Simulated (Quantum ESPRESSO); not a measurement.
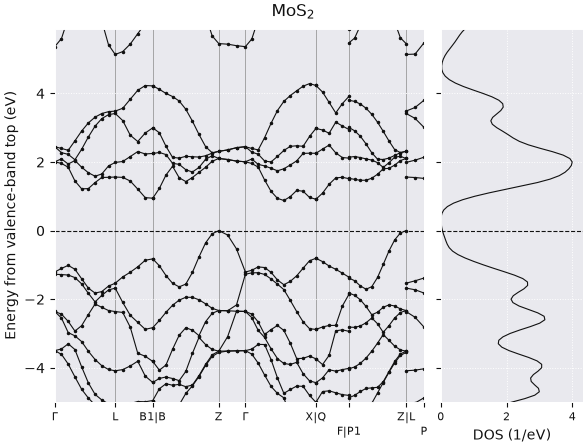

Band structure and density of states. Energies are counted from the top of the valence band. The DOS curve is built from the levels of the k mesh with Gaussians 0.55 eV wide, which also blur the band edges; ripples of that width can come from the mesh.

System: MoS2, space group R3m (No. 160), 3 atoms in the primitive cell.

```cif
data_structure
_symmetry_space_group_name_H-M 'P 1'
_symmetry_Int_Tables_number 1
_cell_length_a 6.4149
_cell_length_b 6.4149
_cell_length_c 6.4149
_cell_angle_alpha 28.517
_cell_angle_beta 28.517
_cell_angle_gamma 28.517
_cell_volume 53.18
loop_
_atom_site_label
_atom_site_type_symbol
_atom_site_fract_x
_atom_site_fract_y
_atom_site_fract_z
_atom_site_occupancy
Mo1 Mo 0.00000 0.00000 0.00000 1
S1 S 0.41700 0.41700 0.41700 1
S2 S 0.25000 0.25000 0.25000 1
```

Computed with Quantum ESPRESSO: PBEsol, GBRV 1.5 PBEsol, no spin polarisation, no spin-orbit coupling, 10×10×10 k mesh, 612 eV cutoff, Fermi-Dirac smearing of 0.05 eV.

Metal, semiconductor or insulator, and what is the gap?

A semiconductor. The gap along this path is 0.88 eV and indirect, from the valence-band top at Z to the conduction-band bottom between Γ and X; the smallest direct gap is 1.72 eV, at X.

How many bands meet at the valence-band top?

The top valence level at Z is a single band, not degenerate (spin aside).

Spin-orbit coupling is left out, which matters for Mo. LDA, GGA and most meta-GGA functionals understate gaps. In reduced coordinates of the cell that was run, L is (0.5, 0, 0), B1 is (0.5, 0.181, −0.181), B is (0.819, 0.5, 0.181), Z is (0.5, 0.5, 0.5), X is (0.341, 0, −0.341), Q is (0.659, 0.341, 0), F is (0.5, 0.5, 0), P1 is (0.659, 0.659, 0.181) and P is (0.819, 0.341, 0.341).

Time and hardware: a run of the PBEsol band structure behind this (3 atoms in its input) took 3.4 min on 2 MPI ranks of Arm Neoverse V2. The host was shared, so the time is rough. The version of Quantum ESPRESSO was 7.5.
